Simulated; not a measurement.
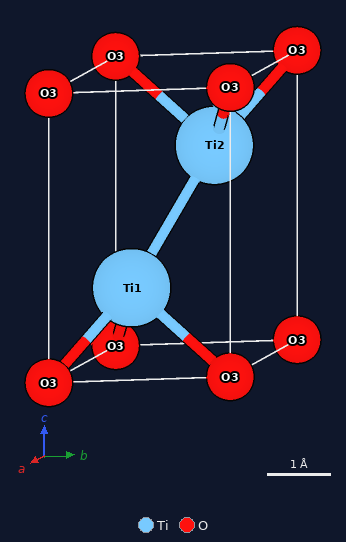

The structure (ball-and-stick view of the cell of the calculation, seen slightly off an axis; atoms are numbered from 1 in the order of the input). An atom can appear more than once, as a periodic image.

**Two runs on Ti2O**

System: Ti2O (P-3m1, 3 atoms in the cell).
Method of run 1: DFT PBEsol, scalar-relativistic, plane waves, PAW, spin-polarised.

The structure derives from an entry of the Crystallography Open Database. Text and figures count atoms from 1; the logs count them from 0 in places.

**Input file, run 1**
```yaml
crystal:
  lattice:
    - [2.9193980238, 0.0, 0.0]
    - [-1.4596990119, 2.5282728524, 0.0]
    - [0.0, 0.0, 4.713]
  atoms:
    - { symbol: Ti, position: [0.6666666667, 0.3333333333, 0.27874], spin: 2.5 }
    - { symbol: Ti, position: [0.3333333333, 0.6666666667, 0.72126], spin: 2.5 }
    - { symbol: O, position: [0.0, 0.0, 0.0] }
basis:
  ecutwfc: 420
kpoints:
  mp_grid: { grid: [18, 18, 10] }
hamiltonian:
  xc: pbesol
scf:
  occupations: { method: gaussian, width: 0.1 }
  lower_state_search: "off"
output:
  forces: true
  stress: true
  eigenvalues: true
  populations: true
magnetization:
  spin_polarized: true
```

Command:
```bash
dft run input.yaml --threads 1 --pin off --max-ram 2560MiB --backend cpu --events-out ev --progress --plain --runs-dir out
```

Hardware: 1 thread of Intel Xeon @ 2.50GHz (Skylake/Cascade Lake), 189 GiB of memory available, shared host.

**Output, shortened to warnings, some set-up lines, iterations and results (run 1)**
```
WARN: the starting moments were not kept: the SCF closed with an absolute magnetisation of 9.5e-7 μB, where they sum to 5 μB in size (2 sites). That is at most 0.1 of that sum. Measured as dr2_m measures the in/out step, that magnetisation stands 9.9e-14 eV from none, at or under the dr2_threshold of 1.0e-7 eV: it is no larger than a step whose dr2_m would equal this threshold. The system may …
Basis set: ecut = 420 eV, 687 PW (Γ), exchange–correlation on 40×40×64 points (8 copies of the dense FFT grid, shifted against one another)
Symmetry: 12 space group operations
k-points: 330 of 3240
Initial density: superposition of atomic densities (chi_scale 0.1, normalization cell, long waves kept (reshape's long-wave potential 0.13 eV rms))
[...]
SCF iter   1: F=—  HF=-5514.628365 eV  |F-HF|=—  |Δ(HF+E_count)|=         —  Δρ=1.80e-1 (↑1.63e-1 ↓1.80e-1)  dr2=2.97e1  dr2_m=5.82e0  M=0.899 μB ∫|m|=1.340 μB  β_m=0.30  …
SCF iter   2: F=—  HF=-5512.328455 eV  |F-HF|=—  |Δ(HF+E_count)|=    2.30e0  Δρ=1.20e-1 (↑1.20e-1 ↓1.09e-1)  dr2=6.96e0  dr2_m=3.76e0  M=0.496 μB ∫|m|=0.775 μB  β_m=0.30  …
SCF iter   3: F=—  HF=-5511.159285 eV  |F-HF|=—  |Δ(HF+E_count)|=    1.17e0  Δρ=8.24e-2 (↑8.09e-2 ↓8.24e-2)  dr2=5.29e-1  dr2_m=2.05e0  M=0.410 μB ∫|m|=0.594 μB  β_m=0.30  …
SCF iter   4: F=—  HF=-5511.324239 eV  |F-HF|=—  |Δ(HF+E_count)|=   1.65e-1  Δρ=6.13e-2 (↑5.94e-2 ↓6.13e-2)  dr2=5.53e-2  dr2_m=1.14e0  M=0.321 μB ∫|m|=0.465 μB  β_m=0.30  …
SCF iter   5: F=—  HF=-5511.493211 eV  |F-HF|=—  |Δ(HF+E_count)|=   1.69e-1  Δρ=4.55e-2 (↑4.55e-2 ↓4.45e-2)  dr2=3.82e-3  dr2_m=6.45e-1  M=0.238 μB ∫|m|=0.358 μB  β_m=0.30  …
[... 8 lines ...]
SCF iter  14: F=—  HF=-5511.724681 eV  |F-HF|=—  |Δ(HF+E_count)|=   2.09e-7  Δρ=1.38e-5 (↑8.01e-6 ↓1.38e-5)  dr2=1.20e-7  dr2_m=1.54e-8  M=-0.000 μB ∫|m|=0.000 μB  β_m=0.59  …
SCF iter  15: F=-5511.724681 eV  HF=-5511.724681 eV  |F-HF|=8.09e-10  |Δ(HF+E_count)|=   2.35e-8  Δρ=1.53e-6 (↑1.53e-6 ↓1.53e-6)  dr2=3.68e-10  dr2_m=6.41e-10  M=-0.000 μB …
SCF iter  16: F=-5511.724681 eV  HF=-5511.724681 eV  |F-HF|=1.04e-10  |Δ(HF+E_count)|=   1.11e-9  Δρ=4.54e-7 (↑4.54e-7 ↓4.30e-7)  dr2=5.72e-12  dr2_m=6.06e-11  M=-0.000 μB …
SCF iter  17: F=-5511.724681 eV  HF=-5511.724681 eV  |F-HF|=9.09e-13  |Δ(HF+E_count)|=  1.41e-10  Δρ=6.94e-8 (↑6.94e-8 ↓3.44e-8)  dr2=8.21e-13  dr2_m=5.79e-13  M=-0.000 μB …
SCF 1 converged in 17 iterations: F = -5511.724681 eV  dr2 = 8.21e-13
SCF converged after 17 iterations
Magnetization: -0.0000 μB (15.0000 up, 15.0000 down)
Absolute magnetization: 0.0000 μB (∫|ρ↑−ρ↓|, with the PAW one-centre terms)
Spin contamination: 0.0000 ħ² per cell (⟨S²⟩ above its minimum at these occupations)
Per-site moments (μB) at R_I (Å): [(-3.2636397354261345e-8, 0.8815129394801346), (-3.2636397370342345e-8, 0.8815129394801346), (4.221161214361184e-8, 0.8815129394801346)]
Free energy (F): -5511.724681 eV
Harris-Foulkes:  -5511.724681 eV  (|F-HF|=9.09e-13)
Internal energy: -5511.720510 eV  (E = F + TS)
E sigma→0 (E₀):  -5511.722595 eV
Entropy (-TS):   -0.004171 eV (-1.390 meV/atom)
Fermi energy:    16.004240 eV
--- Per-component energies (eV) ---
  E_band       = -237.046783
  E_kinetic    = 725.282230
  E_local      = -1665.410840  (includes V_loc(G=0)·N_el)
  E_nonlocal   = 65.830482
  E_hartree    = 677.043742
  E_xc         = -269.142037
  E_vxc        = -340.445788  (∫ρ·V_xc dr)
  E_paw        = -2197.284218  (= ΣΔE_a)
  E_vpaw       = -376.392969  (= ΣTr[D̂ρ^β])
  E_aug_tail   = 0.002618  (compensation charges beyond the density's cutoff)
  E_ewald      = -2848.356544
  E_core_change = 0.314057  (= ΣΔE_core)
  E_smearing   = -0.004171  (= −TS)
  E_closure    = -0.000000  (closes the sum)
  Σ components = -5511.724681   (vs F -5511.724681, Δ=0.00e0)
--- Forces (eV/Å), atoms counted from 1 ---
  atom   1  Ti    -0.00000000     0.00000000    -1.32870976
  atom   2  Ti     0.00000000    -0.00000000     1.32870976
  atom   3  O      0.00000000    -0.00000000     0.00000000
  max |Σ_I F_I| component: 1.85e-17 eV/Å
--- Stress (GPa, compression-positive) ---
        2.787325      -0.000000      -0.000000
        0.000000       2.787325      -0.000000
       -0.000000       0.000000       7.706873
  P = ⅓ Tr σ = 4.4272 GPa (44.272 kbar)
--- Löwdin populations: 3 sites ---
  site symbol       q [e]    m [muB]
     0     Ti     11.5283    -0.0000
     1     Ti     11.5283    -0.0000
     2      O      6.6985     0.0000
  spilling = 0.008163 (of n_electrons = 30.000000)
```

For run 2 the input was changed thus:
```diff
-    - { symbol: Ti, position: [0.6666666667, 0.3333333333, 0.27874], spin: 2.5 }
-    - { symbol: Ti, position: [0.3333333333, 0.6666666667, 0.72126], spin: 2.5 }
+    - { symbol: Ti, position: [0.6666666667, 0.3333333333, 0.27874], spin: 1.0 }
+    - { symbol: Ti, position: [0.3333333333, 0.6666666667, 0.72126], spin: -1.0 }
```

How does run 2 compare with run 1?

The energy is the same within 0.01 meV per atom. The SCF takes 20 iterations against 17. On the same kind of shared host run 2 took about 1.9 times as long.

**Output, shortened to warnings, some set-up lines, iterations and results (run 2)**
```
WARN: the starting moments were not kept: the SCF closed with an absolute magnetisation of 6.3e-6 μB, where they sum to 2 μB in size (2 sites). That is at most 0.1 of that sum. Measured as dr2_m measures the in/out step, that magnetisation stands 6.0e-12 eV from none, at or under the dr2_threshold of 1.0e-7 eV: it is no larger than a step whose dr2_m would equal this threshold. The system may …
Basis set: ecut = 420 eV, 687 PW (Γ), exchange–correlation on 40×40×64 points (8 copies of the dense FFT grid, shifted against one another)
Symmetry: 6 space group operations
k-points: 330 of 3240 (time reversal used)
Initial density: superposition of atomic densities (chi_scale 0.1, normalization cell, long waves kept (reshape's long-wave potential 0.13 eV rms))
[...]
SCF iter   1: F=—  HF=-5516.625743 eV  |F-HF|=—  |Δ(HF+E_count)|=         —  Δρ=1.14e-1 (↑1.14e-1 ↓1.14e-1)  dr2=2.93e1  dr2_m=6.48e-1  M=0.000 μB ∫|m|=0.768 μB  β_m=0.30  …
SCF iter   2: F=—  HF=-5513.472535 eV  |F-HF|=—  |Δ(HF+E_count)|=    3.15e0  Δρ=5.15e-2 (↑5.15e-2 ↓5.15e-2)  dr2=7.01e0  dr2_m=4.47e-1  M=-0.000 μB ∫|m|=0.577 μB  β_m=0.30  …
SCF iter   3: F=—  HF=-5511.783971 eV  |F-HF|=—  |Δ(HF+E_count)|=    1.69e0  Δρ=3.17e-2 (↑3.17e-2 ↓3.17e-2)  dr2=5.44e-1  dr2_m=2.42e-1  M=-0.000 μB ∫|m|=0.525 μB  β_m=0.30  …
SCF iter   4: F=—  HF=-5511.664844 eV  |F-HF|=—  |Δ(HF+E_count)|=   1.19e-1  Δρ=2.31e-2 (↑2.31e-2 ↓2.31e-2)  dr2=5.55e-2  dr2_m=1.46e-1  M=0.000 μB ∫|m|=0.452 μB  β_m=0.30  …
SCF iter   5: F=—  HF=-5511.680055 eV  |F-HF|=—  |Δ(HF+E_count)|=   1.52e-2  Δρ=1.72e-2 (↑1.72e-2 ↓1.72e-2)  dr2=3.65e-3  dr2_m=9.32e-2  M=-0.000 μB ∫|m|=0.381 μB  β_m=0.30  …
[... 11 lines ...]
SCF iter  17: F=-5511.724681 eV  HF=-5511.724681 eV  |F-HF|=1.19e-9  |Δ(HF+E_count)|=   1.57e-7  Δρ=3.44e-6 (↑3.44e-6 ↓3.26e-6)  dr2=6.43e-9  dr2_m=1.93e-9  M=0.000 μB …
SCF iter  18: F=-5511.724681 eV  HF=-5511.724681 eV  |F-HF|=5.28e-10  |Δ(HF+E_count)|=   2.66e-9  Δρ=9.81e-7 (↑9.81e-7 ↓9.10e-7)  dr2=9.06e-11  dr2_m=2.70e-10  M=0.000 μB …
SCF iter  19: F=-5511.724681 eV  HF=-5511.724681 eV  |F-HF|=6.79e-9  |Δ(HF+E_count)|=   1.28e-9  Δρ=1.64e-6 (↑1.39e-6 ↓1.64e-6)  dr2=7.17e-9  dr2_m=3.45e-11  M=0.000 μB …
SCF iter  20: F=-5511.724681 eV  HF=-5511.724681 eV  |F-HF|=1.03e-9  |Δ(HF+E_count)|=  4.57e-10  Δρ=7.70e-7 (↑7.70e-7 ↓5.28e-7)  dr2=1.13e-9  dr2_m=2.71e-11  M=0.000 μB …
SCF 1 converged in 20 iterations: F = -5511.724681 eV  dr2 = 1.13e-9
SCF converged after 20 iterations
Magnetization: 0.0000 μB (15.0000 up, 15.0000 down)
Absolute magnetization: 0.0000 μB (∫|ρ↑−ρ↓|, with the PAW one-centre terms)
Spin contamination: 0.0000 ħ² per cell (⟨S²⟩ above its minimum at these occupations)
Per-site moments (μB) at R_I (Å): [(-1.1648045140635738e-6, 0.8815129394801346), (1.504446416360142e-6, 0.8815129394801346), (-9.257398692659252e-8, 0.8815129394801346)]
Free energy (F): -5511.724681 eV
Harris-Foulkes:  -5511.724681 eV  (|F-HF|=1.03e-9)
Internal energy: -5511.720510 eV  (E = F + TS)
E sigma→0 (E₀):  -5511.722595 eV
Entropy (-TS):   -0.004171 eV (-1.390 meV/atom)
Fermi energy:    16.004242 eV
--- Per-component energies (eV) ---
  E_band       = -237.046735
  E_kinetic    = 725.282218
  E_local      = -1665.410763  (includes V_loc(G=0)·N_el)
  E_nonlocal   = 65.830464
  E_hartree    = 677.043685
  E_xc         = -269.142041
  E_vxc        = -340.445793  (∫ρ·V_xc dr)
  E_paw        = -2197.284205  (= ΣΔE_a)
  E_vpaw       = -376.392956  (= ΣTr[D̂ρ^β])
  E_aug_tail   = 0.002618  (compensation charges beyond the density's cutoff)
  E_ewald      = -2848.356544
  E_core_change = 0.314057  (= ΣΔE_core)
  E_smearing   = -0.004171  (= −TS)
  E_closure    = 0.000000  (closes the sum)
  Σ components = -5511.724681   (vs F -5511.724681, Δ=0.00e0)
--- Forces (eV/Å), atoms counted from 1 ---
  atom   1  Ti    -0.00000000     0.00000000    -1.32873057
  atom   2  Ti     0.00000000    -0.00000000     1.32869085
  atom   3  O     -0.00000000    -0.00000000    -0.00003083
  max |Σ_I F_I| component: 7.06e-5 eV/Å
--- Stress (GPa, compression-positive) ---
        2.787323      -0.000000      -0.000000
       -0.000000       2.787323       0.000000
       -0.000000       0.000000       7.706872
  P = ⅓ Tr σ = 4.4272 GPa (44.272 kbar)
--- Löwdin populations: 3 sites ---
  site symbol       q [e]    m [muB]
     0     Ti     11.5283    -0.0000
     1     Ti     11.5283     0.0000
     2      O      6.6985    -0.0000
  spilling = 0.008163 (of n_electrons = 30.000000)
```

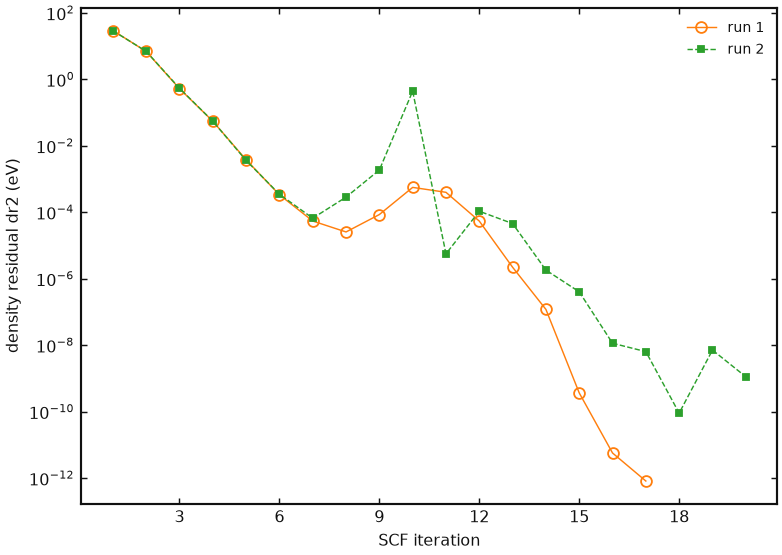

Convergence of the two runs: density residual dr2 against the SCF iteration. Run 1 takes 17 iterations in all, and run 2 takes 20.

**The two runs side by side**

| quantity | run 1 | run 2 |
| --- | --- | --- |
| outcome | converged | converged |
| free energy per atom (eV) | −1837.2416 | −1837.2416 |
| energy per atom, smearing taken to zero (eV) | −1837.2409 | −1837.2409 |
| gap on the mesh (eV) | 0.00 | 0.00 |
| net moment of the cell (μB) | 0.00 | 0.00 |
| absolute moment of the cell (μB) | 0.00 | 0.00 |
| pressure (GPa) | 4.43 | 4.43 |
| largest force (eV/Å) | 1.329 | 1.329 |
| SCF iterations | 17 | 20 |
| irreducible k-points | 330 | 330 |
| plane waves at Γ | 687 | 687 |
| wall time (shared host) | 96 s | 3 min |

For both runs: Warnings: starting moments were lost or changed.
